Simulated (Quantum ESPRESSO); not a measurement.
```
CELL_PARAMETERS angstrom
3.18000 0.00000 0.00000
-1.59000 2.75396 0.00000
0.00000 0.00000 12.50000
ATOMIC_POSITIONS crystal
W 0.66667 0.33333 0.75000
W 0.33333 0.66667 0.25000
S 0.66667 0.33333 0.37500
S 0.33333 0.66667 0.87500
S 0.66667 0.33333 0.12500
S 0.33333 0.66667 0.62500
```

Space group P6₃/mmc; computed pressure about −3 GPa in this cell.

Level of theory: Quantum ESPRESSO 7.5, Kohn-Sham DFT of a periodic cell, PBEsol, GBRV 1.5 PBEsol.

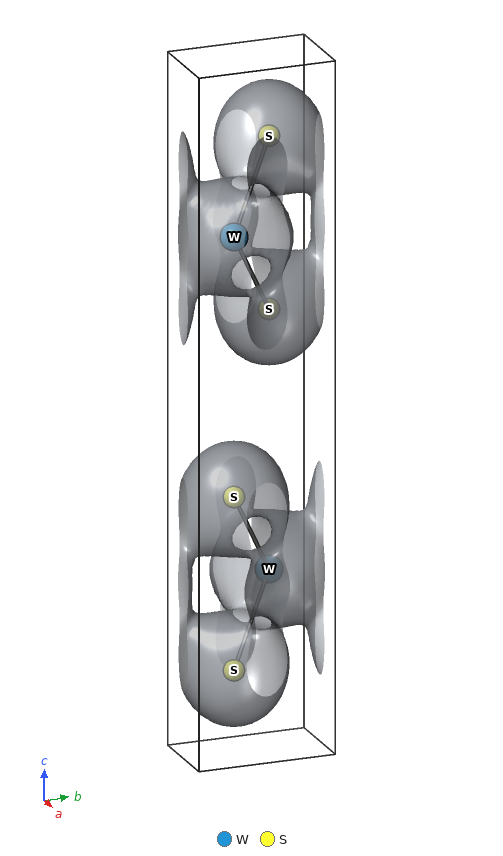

WS2. Isosurface of the valence electron density at 0.5 e/Å³ (grey), seen slightly off an axis. Sticks mark near contacts.

Which contacts does the surface bridge?

Answer. At this value the density is joined into sheets; it holds about 70 % of the electrons treated as valence. It bridges the sampled W–S (2.41 Å) contacts, where the density stays above the isovalue. On the grid the lowest density along these lines, outside the cores, is 0.62 e/Å³ (W–S, 2.41 Å).

Metal or insulator at this level of theory?

Answer. It is gapped, with a Kohn–Sham gap of 1.1 eV at the computed k-points, an upper bound to the gap of this method.

Cost: a run of the PBEsol single point behind this (6 atoms in its input) needed 89 s of wall time on 2 MPI ranks of Arm Neoverse V2. The host was shared with other jobs, which can slow a run.
